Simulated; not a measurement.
## Band-structure calculation, with input and output: SrSnO3 (part 1 of 2)

SrSnO3 (Pnma, 20 atoms in the cell), computed with DFT r2SCAN, scalar-relativistic, plane waves, PAW, no spin polarisation.

The structure derives from an entry of the Crystallography Open Database. Figures and captions count atoms from 1; the log counts them from 0 in places.

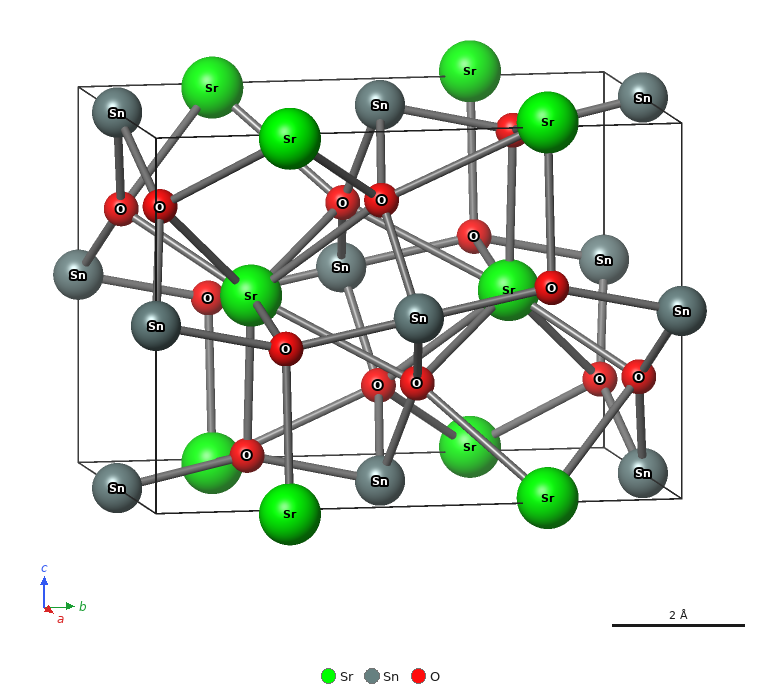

Figure 1. The structure as given in the input (ball-and-stick view of the cell of the calculation, seen slightly off an axis). An atom can appear more than once, as a periodic image.

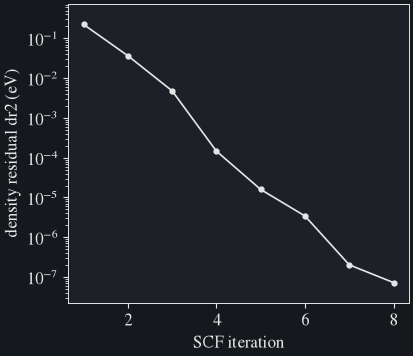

Figure 2. Convergence of the self-consistent field: density residual dr2 against the SCF iteration. The residual falls at every step.

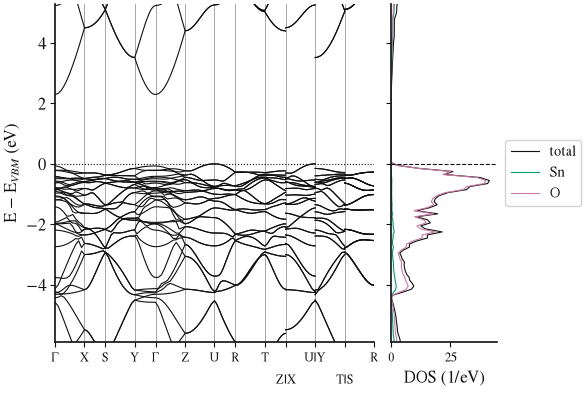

Figure 3. Band structure along Γ–X–S–Y–Γ–Z–U–R–T–Z|X–U|Y–T|S–R and density of states (projected on Löwdin-orthogonalised atomic shells), with energies from the valence-band top. There is a gap of 2.29 eV on this path, indirect, from U to Γ.

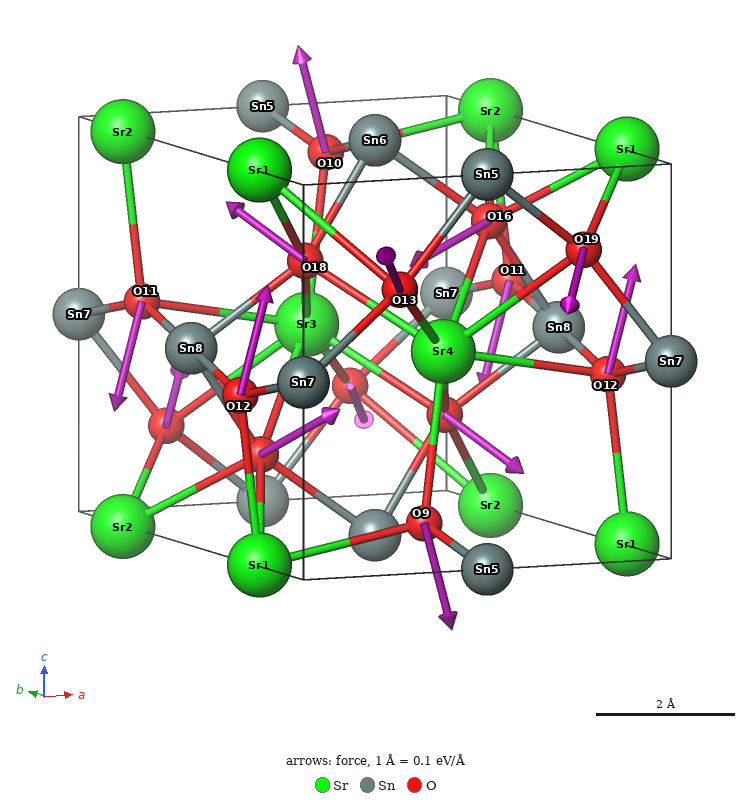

Figure 4. Forces on the atoms as pink arrows (ball-and-stick view of the cell of the calculation, seen slightly off an axis; atoms are numbered from 1 in the order of the input); the smallest are left out. The largest act on O9, O10, O11, O12 (0.17 eV/Å); O13, O14, O15, O16, O17, O18 and 2 more (0.16 eV/Å). The geometry is not a stationary point of this energy.

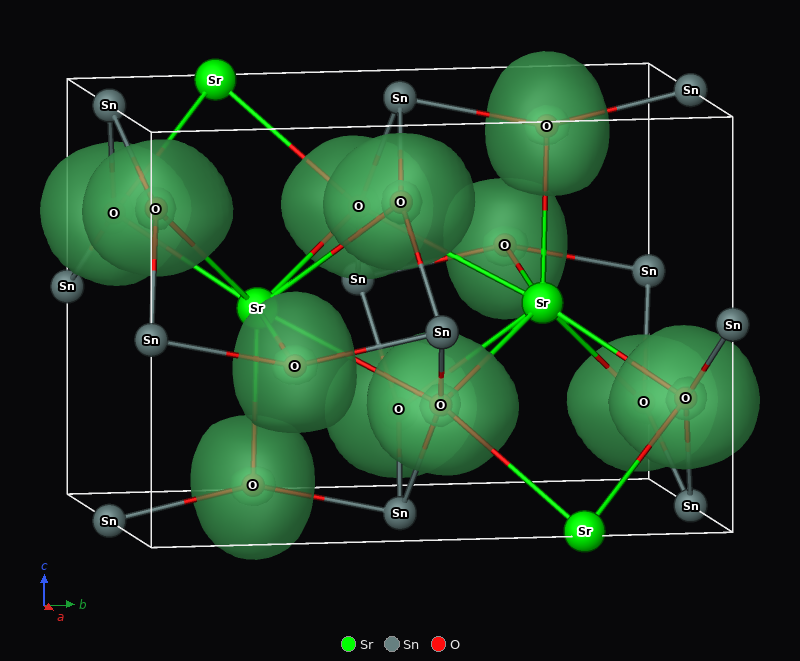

Figure 5. Isosurface of the electron localisation function at 0.6 (green), seen slightly off an axis. Only the valence region is drawn (cores and ρ < 0.01 e/Å³ removed). Sticks mark near contacts. The outline is the cell set on symmetry axes. Along the contacts the grid gives the following. Sn–O (2.09 Å): the ELF is about 0.25 at the midpoint. The fields are those of the smooth PAW valence density.

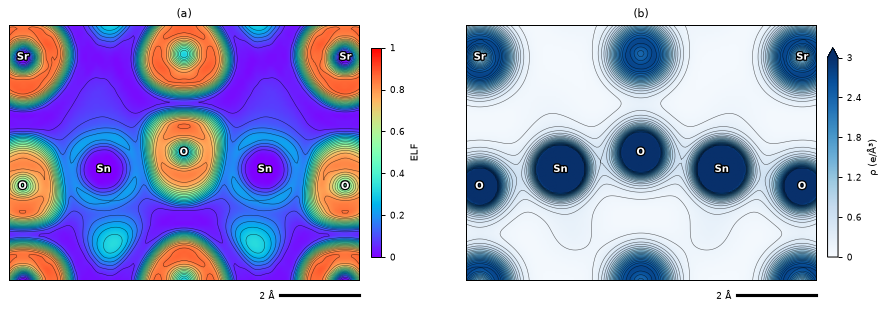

Figure 6. (a) electron localisation function; (b) valence electron density on the (100) plane of the conventional cell. The section cuts through Sr, Sn and O sites. Sn–O (2.09 Å): ρ at the midpoint is about 0.6 e/Å³; the ELF is about 0.25 at the midpoint. Away from the nuclei the density in this plane falls to 0.04 e/Å³ at its lowest. The strong features right at Sr lie inside the PAW spheres (semicore, d or f shells) and say nothing about bonding.

These pictures come from the run below.

Input file:
```yaml
crystal:
  lattice:
    - [5.8102245358, 0.0, 0.0]
    - [0.0, 8.1787502562, 0.0]
    - [0.0, 0.0, 5.7753123566]
  atoms:
    - { symbol: Sr, position: [0.033050507, 0.25, 0.9928156251] }
    - { symbol: Sr, position: [0.966949493, 0.75, 0.0071843749] }
    - { symbol: Sr, position: [0.466949493, 0.75, 0.4928156251] }
    - { symbol: Sr, position: [0.533050507, 0.25, 0.5071843749] }
    - { symbol: Sn, position: [0.5, 0.0, 0.0] }
    - { symbol: Sn, position: [0.5, 0.5, 0.0] }
    - { symbol: Sn, position: [0.0, 0.0, 0.5] }
    - { symbol: Sn, position: [0.0, 0.5, 0.5] }
    - { symbol: O, position: [0.4811104768, 0.25, 0.0744610086] }
    - { symbol: O, position: [0.5188895232, 0.75, 0.9255389914] }
    - { symbol: O, position: [0.0188895232, 0.75, 0.5744610086] }
    - { symbol: O, position: [0.9811104768, 0.25, 0.4255389914] }
    - { symbol: O, position: [0.286299967, 0.0393157623, 0.712814921] }
    - { symbol: O, position: [0.713700033, 0.5393157623, 0.287185079] }
    - { symbol: O, position: [0.213700033, 0.9606842377, 0.212814921] }
    - { symbol: O, position: [0.786299967, 0.4606842377, 0.787185079] }
    - { symbol: O, position: [0.713700033, 0.9606842377, 0.287185079] }
    - { symbol: O, position: [0.286299967, 0.4606842377, 0.712814921] }
    - { symbol: O, position: [0.786299967, 0.0393157623, 0.787185079] }
    - { symbol: O, position: [0.213700033, 0.5393157623, 0.212814921] }
basis:
  ecutwfc: 500
kpoints:
  mp_grid: { grid: [6, 4, 6] }
  band_path:
    path:
      - [[0.0, 0.0, 0.0], [0.5, 0.0, 0.0], [0.5, 0.5, 0.0], [0.0, 0.5, 0.0], [0.0, 0.0, 0.0], [0.0, 0.0, 0.5], [0.5, 0.0, 0.5], [0.5, 0.5, 0.5], [0.0, 0.5, 0.5], [0.0, 0.0, 0.5]]
      - [[0.5, 0.0, 0.0], [0.5, 0.0, 0.5]]
      - [[0.0, 0.5, 0.0], [0.0, 0.5, 0.5]]
      - [[0.5, 0.5, 0.0], [0.5, 0.5, 0.5]]
    npoints: 10
hamiltonian:
  xc: r2scan
scf:
  occupations: { method: gaussian, width: 0.02 }
  n_extra_bands: 50
output:
  forces: true
  stress: true
  eigenvalues: true
  populations: true
  dos: { projected: true, de: 0.02, nscf_kmesh: { grid: [9, 6, 9] } }
  bader: false
  write_density: true
  write_potential: true
  elf: true
  volumetric_format: npy
```

Launch command:
```bash
dft run input.yaml --threads 8 --pin off --max-ram 22528MiB --backend cpu --events-out ev --progress --plain --runs-dir out
```

What the program printed:
```
scf.n_extra_bands = 50 over 84 filled bands (N_el = 168.0): the run solves 134 bands
Engine: dft, x86_64-unknown-linux-gnu
Pseudopotentials: kind: paw
Pseudopotential: Sr, paw, valence charge 10, recommended cutoff 500 eV (meta_gga), Sr.paw
Pseudopotential: Sn, paw, valence charge 14, recommended cutoff 500 eV (meta_gga), Sn.paw
Pseudopotential: O, paw, valence charge 6, recommended cutoff 500 eV (meta_gga), O.paw
Functional definition: r2SCAN
  parameter k0 = 0.174
  parameter k1 = 0.065
  parameter a1 = 4.9479
  exchange = r2scan_x(k0 = k0, k1 = k1, a1 = a1)
  correlation = r2scan_c
Crystal: 20 atoms, lattice volume = 274.445 Å³
Basis set: ecut = 500 eV, 6969 PW (Γ), exchange–correlation on 180×240×180 points (64 copies of the dense FFT grid, shifted against one another)
Bands: 134, of which v1, the nominal top of the filled ones, is band 84 counted from 1 (83 counted from 0)
Symmetry: 8 space group operations
Space group: Pnma (ITA 62), of the structure as read, at distance tolerance 6.5e-5 Å
k-points: 48 of 144
Non-local potential: Sr, projectors of the file, l = 0: 3, l = 1: 2, l = 2: 2
Non-local potential: Sn, projectors of the file, l = 0: 2, l = 1: 2, l = 2: 2, l = 3: 2
Non-local potential: O, projectors of the file, l = 0: 2, l = 1: 2, l = 2: 1
PAW form: soft (Blöchl's): semilocal exchange-correlation on the pseudo side does not see the compensation charge
PAW frozen core: Sr, regenerated for the run's functional (the file was generated under x = pbe(κ = 0.804, μ = 0.2195149727645171), c = pbe(β = 0.06672455060314922))
PAW frozen core: Sn, regenerated for the run's functional (the file was generated under x = pbe(κ = 0.804, μ = 0.2195149727645171), c = pbe(β = 0.06672455060314922))
PAW frozen core: O, regenerated for the run's functional (the file was generated under x = pbe(κ = 0.804, μ = 0.2195149727645171), c = pbe(β = 0.06672455060314922))
PAW one-centre angular grid: Sr, 302 points (default); XC on 160 Gauss nodes
PAW one-centre angular grid: Sn, 590 points (default); XC on 249 of its mesh's 2787 points in the sphere
PAW one-centre angular grid: O, 302 points (default); XC on 160 Gauss nodes
Initial density: superposition of atomic densities (neutral atoms: chi_scale 0, normalization atom), corrected by the library's trained network
Initial wavefunctions: pseudopotential atomic-orbital guess
Functional: x = r2scan, c = r2scan; τ floored in thin density (d = 2e-4 eV/Å³)
SCF iter   1: F=—  HF=-45215.794536 eV  |F-HF|=—  |Δ(HF+E_count)|=         —  Δρ=9.37e-3  dr2=2.23e-1  dr2_τ=7.16e-1  ethr=1.77e-3  ⟨swp⟩=7.1  Hψ=34253  notcnv=0  defer=811
preconditioner: auto → Resta (q_TF=auto, 2.514 Å⁻¹)  ε∞=2.7  [insulator: Δε(μ)=2.329 eV  Ē_g=21.653 eV  σ=0.020 eV  W_gap=1.00  n_scr=66 (ndim 8)  ℏωp=28.4 eV  f_vac=0.000  D(μ)=0.00/eV (n_scr^D=0)  ε∞_Penn≈2.7]
SCF iter   2: F=—  HF=-45216.274963 eV  |F-HF|=—  |Δ(HF+E_count)|=   4.80e-1  Δρ=5.29e-3  dr2=3.65e-2  dr2_τ=5.98e-3  ethr=1.32e-4  ⟨swp⟩=2.1  Hψ=10568  notcnv=0  defer=2166
SCF iter   3: F=—  HF=-45216.273346 eV  |F-HF|=—  |Δ(HF+E_count)|=   1.62e-3  Δρ=1.55e-3  dr2=4.78e-3  dr2_τ=4.79e-4  ethr=2.17e-5  ⟨swp⟩=2.0  Hψ=4500  notcnv=0  defer=2166
SCF iter   4: F=—  HF=-45216.273053 eV  |F-HF|=—  |Δ(HF+E_count)|=   2.93e-4  Δρ=2.87e-4  dr2=1.46e-4  dr2_τ=1.88e-5  ethr=2.85e-6  ⟨swp⟩=2.0  Hψ=5994  notcnv=0  defer=2166
SCF iter   5: F=—  HF=-45216.273082 eV  |F-HF|=—  |Δ(HF+E_count)|=   2.94e-5  Δρ=7.73e-5  dr2=1.59e-5  dr2_τ=1.60e-6  ethr=8.70e-8  ⟨swp⟩=2.2  Hψ=7467  notcnv=0  defer=2166
SCF iter   6: F=—  HF=-45216.272902 eV  |F-HF|=—  |Δ(HF+E_count)|=   1.80e-4  Δρ=3.59e-5  dr2=3.43e-6  dr2_τ=3.27e-7  ethr=9.44e-9  ⟨swp⟩=2.0  Hψ=7709  notcnv=0  defer=2166
SCF iter   7: F=—  HF=-45216.272902 eV  |F-HF|=—  |Δ(HF+E_count)|=   5.20e-7  Δρ=9.60e-6  dr2=2.03e-7  dr2_τ=2.21e-8  ethr=2.04e-9  ⟨swp⟩=2.0  Hψ=6859  notcnv=0  defer=2166
SCF iter   8: F=-45216.272902 eV  HF=-45216.272902 eV  |F-HF|=5.18e-8  |Δ(HF+E_count)|=   3.58e-8  Δρ=4.98e-6  dr2=7.27e-8  dr2_τ=5.85e-9  ethr=5.95e-11  ⟨swp⟩=17.5  Hψ=57118  notcnv=0
SCF 1 converged in 8 iterations: F = -45216.272902 eV  dr2 = 7.27e-8
  greatest PAW one-centre occupation: 0.995 electrons in one spin orbital (limit 2), on the Sn atom at site 6 (counted from 0), in its partial waves of l = 2
NSCF: frozen V_eff on 124 k-points
NSCF: frozen V_eff on 100 k-points
SCF converged after 8 iterations
Free energy (F): -45216.272902 eV
Harris-Foulkes:  -45216.272902 eV  (|F-HF|=5.18e-8)
Internal energy: -45216.272902 eV  (E = F + TS)
E sigma→0 (E₀):  -45216.272902 eV
Fermi energy:    9.558370 eV
--- Per-component energies (eV) ---
  E_band       = -572.930439
  E_kinetic    = 3857.112373
  E_local      = -9439.762483  (includes V_loc(G=0)·N_el)
  E_nonlocal   = 1255.866019
  E_hartree    = 4070.936518
  E_xc         = -3027.341829
  E_vxc        = -2390.262729  (∫ρ·V_xc dr)
  E_paw        = -29470.022425  (= ΣΔE_a)
  E_vpaw       = -2142.273242  (= ΣTr[D̂ρ^β])
  E_aug_tail   = 0.012199  (compensation charges beyond the density's cutoff)
  E_vtau       = 144.491118  (kinetic-family band-sum trace: ∫τ·v_τ [+ j·A + Jᵃ·Aᵃ] dr)
  E_ewald      = -12465.047116
  E_core_change = 1.973842  (= ΣΔE_core)
  E_smearing   = -0.000000  (= −TS)
  E_closure    = 0.000000  (closes the sum)
  Σ components = -45216.272902   (vs F -45216.272902, Δ=0.00e0)
```

Cost: the r2SCAN single point behind this (20 atoms in its input) needed 98 s of wall time on 8 threads of Intel Xeon Platinum 8259CL (Skylake/Cascade Lake), with a peak memory of 4.7 GiB. The host was shared with other jobs. The program was a development build.
